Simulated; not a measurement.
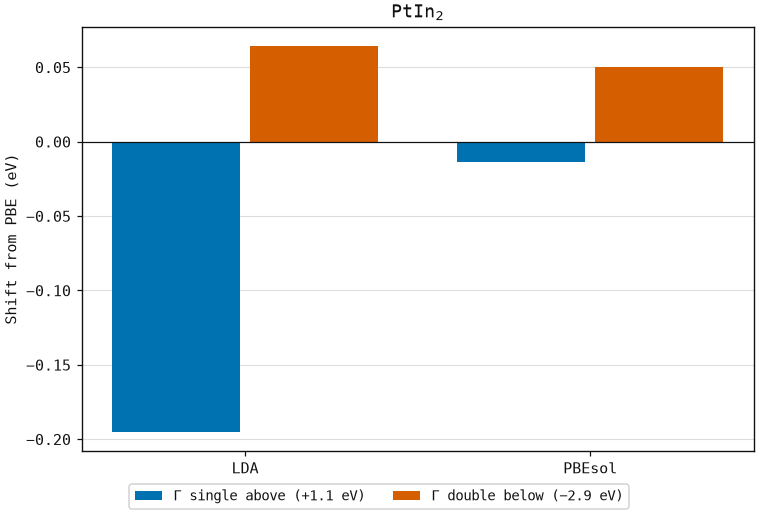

Levels near the Fermi level of fluorite-type PtIn2, space group Fm-3m (No. 225), 3 atoms in the primitive cell (cubic a = 6.364 Å), a metal, by three methods on one cell, as shifts from PBE. Each level is counted from the Fermi level of its run and named by k point, degeneracy (spin aside) and side; the legend gives its PBE energy. The cell is at 6 GPa in PBE.

### Which method departs most from PBE, and how?

LDA: it moves Γ single above by −0.19 eV and Γ double below by +0.06 eV. At these levels the other method stays within 0.05 eV of PBE.

```csv
method,Γ single above (eV),Γ double below (eV)
LDA,0.86,−2.83
PBE,1.05,−2.90
PBEsol,1.04,−2.85
```

Settings. LDA: built-in PAW, 7×7×7 k mesh, 420 eV cutoff, Fermi-Dirac smearing of 0.05 eV. PBE: built-in PAW, 7×7×7 k mesh, 420 eV cutoff, Gaussian smearing of 0.05 eV. PBEsol: built-in PAW, 7×7×7 k mesh, 420 eV cutoff, Fermi-Dirac smearing of 0.05 eV. No run carries moments or holds spin-orbit coupling.

Spin-orbit coupling is left out, which matters for Pt and In. LDA and PBEsol: the PAW data sets were made with another functional. The Fermi levels are those of this mesh and smearing.

Wall-clock times with 3 atoms in the input: PBE single point, 0.91 s on 2 threads of Arm Neoverse V2; PBEsol single point, 1.3 s on 2 threads of Arm Neoverse V1; LDA single point, 1.3 s on 2 threads of Arm Neoverse V1. The times give a sense of scale, and aren't a controlled comparison. The hosts were shared, and the program was a development build.
